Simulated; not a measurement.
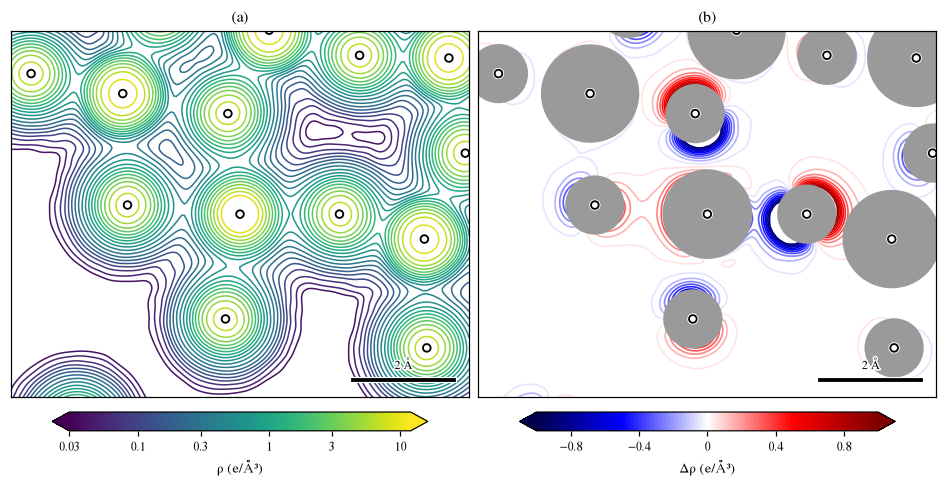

A point defect in TiO2, in a 48-site supercell (relaxed): (a) valence pseudo-density and (b) its difference from the perfect crystal, on a plane through the defect site (centre) and two of its neighbours; periodic copies of the defect may show near the edges. Circles mark nuclei; grey discs cover the cores in (b).

Host space group C2/m; k mesh 2×2×1, Gaussian smearing of 0.05 eV; spin-polarised. The host cell comes from a database of computed structures, not from a measurement. Periodic copies of the defect are only 7.5 Å apart, so its states may overlap. The defect started at one place with small seeded moments; other sites and spin states weren't tried.

All numbers below come from DFT PBE, scalar-relativistic, plane waves, PAW.

**Which defect is it: an oxygen vacancy, a titanium vacancy or Sn on a titanium site?**

Sn on a titanium site: the site holds an atom whose density differs from that of its host twins. Counted by group, the number of valence electrons is unchanged (the map also holds any semicore shells that the PAW files keep).

Run times: 5.2 min (neutral defect) and 24 s (perfect supercell), on 4 threads of Arm Neoverse N1 (shared host).
